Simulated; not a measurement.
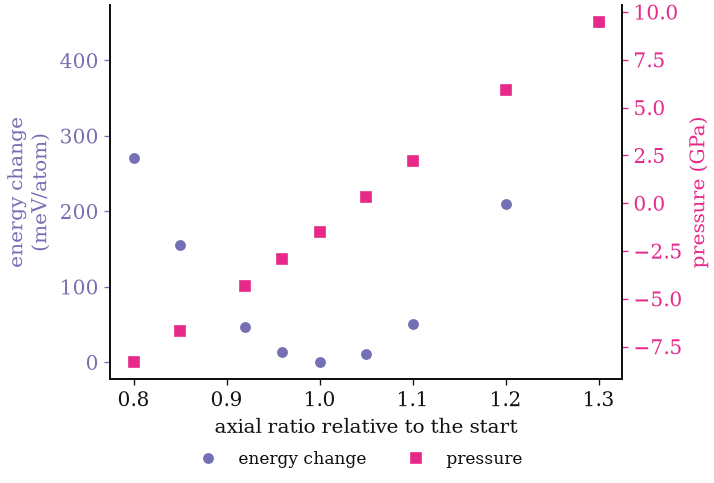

Caption: Energy change and pressure against relative axial ratio for NaNbN₂, space group R-3m (No. 166).

The energy change is 271 meV/atom at relative axial ratio 0.80 and 451 meV/atom at 1.30; the lowest computed point is at relative axial ratio 1.00 (0 meV/atom). The pressure rises from −8.3 GPa at relative axial ratio 0.80 to 9.5 GPa at 1.30, and changes sign near 1.04.

How it was computed, with an electronic-structure code: deformation of a crystal at fixed volume, lengths along the axis scaled against those across it, fractional coordinates fixed, by plane-wave density functional theory with PAW datasets, free energies less that of the undisturbed cell, pressure positive in compression; scalar-relativistic. Level: PBE, no spin polarisation.

| setting | value |
| --- | --- |
| wave cutoff | 420 eV |
| k mesh | 12×12×12 |
| occupations | Gaussian |
| smearing width | 0.05 eV |
| k shift | (0, 0, 0) (mesh steps) |
| start | as given |
| path | axial |
| axis direction | (0, 0, 1) (Cartesian unit vector) |

The given structure:
```xyz
4
Lattice="1.5721 0.9076 5.6443 -1.5721 0.9076 5.6443 0.0000 -1.8153 5.6443" Properties=species:S:1:pos:R:3 pbc="T T T"
Na    0.0000    0.0000    8.4664
Nb    0.0000    0.0000    0.0000
N     0.0000    0.0000   12.3973
N     0.0000    0.0000    4.5355
```

Caveats: gap closes along the scan on a mesh chosen for the insulator; reference crystal is not relaxed; the atomic fractions, and in a volume scan the shape, are frozen while scaling, which makes layered, chain and framework solids too stiff.

Timing: 9 of the runs behind this (PBE single point; inputs of 4 atoms) took 15 to 21 s of wall time each (median 16 s), on one thread (processor not recorded). Launch command: `dft run input.yaml --threads 1 --pin off --max-ram 1228MiB --backend cpu --events-out ev --progress --plain --runs-dir out`. The program was a development build.
